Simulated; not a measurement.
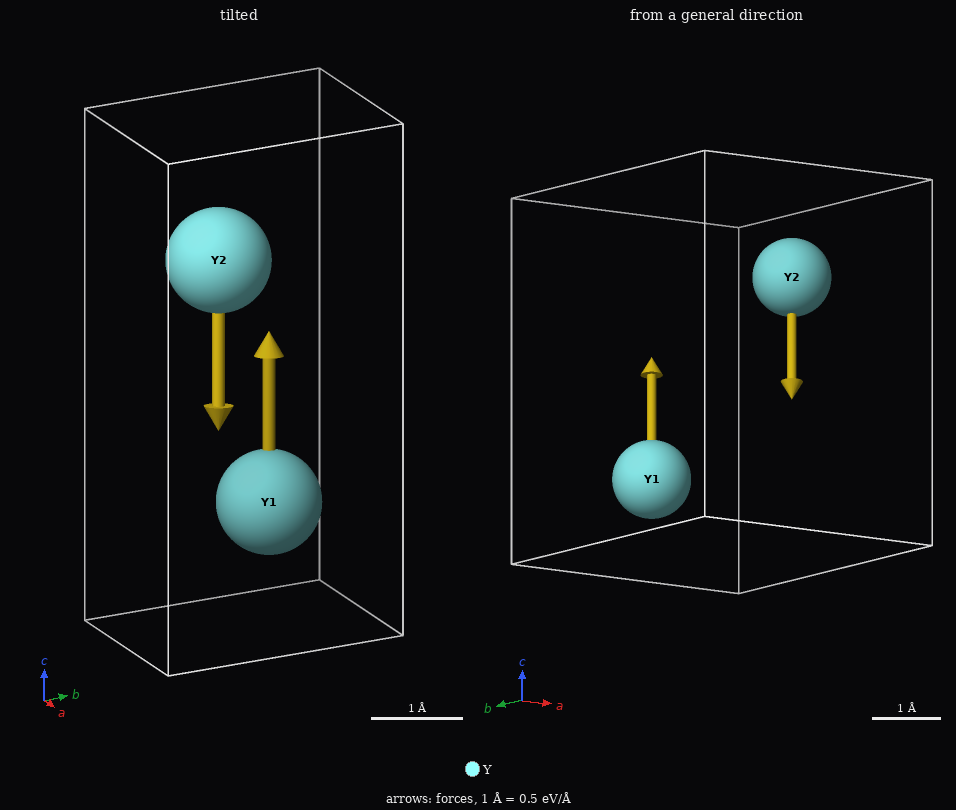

Shown here is a spheres-only view of the crystal, taken slightly off an axis and from a general direction. One simulation cell is framed, with atoms on its boundary repeated. The arrows are the computed forces on the atoms.

System: Y. Theory: DFT PBE, scalar-relativistic, plane waves, PAW. Numerical settings: a plane-wave cutoff of 420 eV, Brillouin-zone sampling on an 18×18×8 mesh, Gaussian smearing of 0.15 eV, no spin polarisation.

Are the forces small enough to call this converged?

No. The atoms still feel forces of up to about 0.68 eV/Å, far above a usual threshold of 0.01 to 0.03 eV/Å.

Find the atom with the largest force.

Y1 and Y2, about 0.68 eV/Å.

Its origin is a structure as deposited in the Crystallography Open Database. The cell was then strained or its atoms displaced on purpose. A calculation with the program used it as input.

The PBE single point behind this (2 atoms in its input) took 16 s of wall time on one thread of Arm Neoverse V1, with a peak memory of 0.46 GiB. The host was shared, so the time is rough. The program was a development build.
